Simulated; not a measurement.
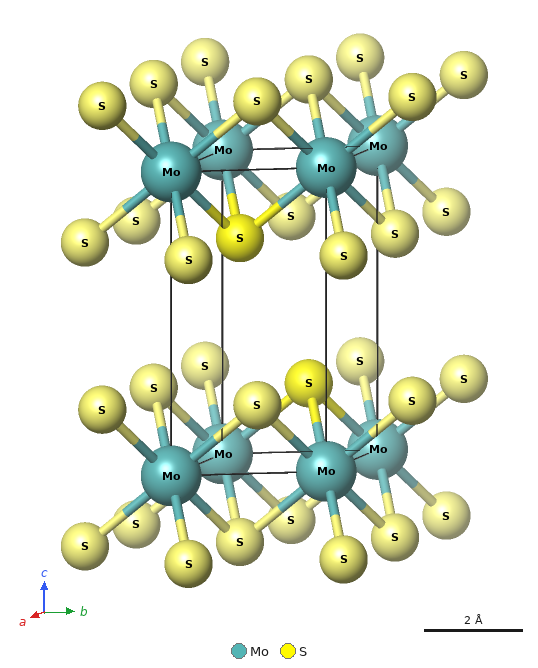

Drawn in the ball-and-stick manner and seen slightly off an axis. Atoms at the boundary of the conventional unit cell (the box) are drawn once for each face, edge or corner they touch. The bonded neighbours beyond the faces are included, in fainter colours.

Treated as bonds: Mo–S up to 3.05 Å (cut-off distances).

Question: What is the chemical formula?

Answer: MoS$_{2}$. The cell holds 1 Mo, 2 S, counting shared atoms by their share.

Question: Which atoms are bonded to S?

Answer: Three Mo in a trigonal pyramidal arrangement at about 2.4 Å.

Question: What kind of network do the bonds form?

Answer: The bonds build MoS2 layers parallel to (001).

It goes back to a structure listed in the Materials Project. Earlier steps of the study may have refined or changed the cell and positions. It was set up as input for a calculation with the program.

Time and hardware: the r2SCAN single point behind this (12 atoms in its input) was stopped at its time limit after 5.7 min of wall time on one thread of Intel Xeon at 2.5 GHz (Skylake/Cascade Lake), with a peak memory of 1.9 GiB. The host was shared, so the time is rough. The program was a development build.
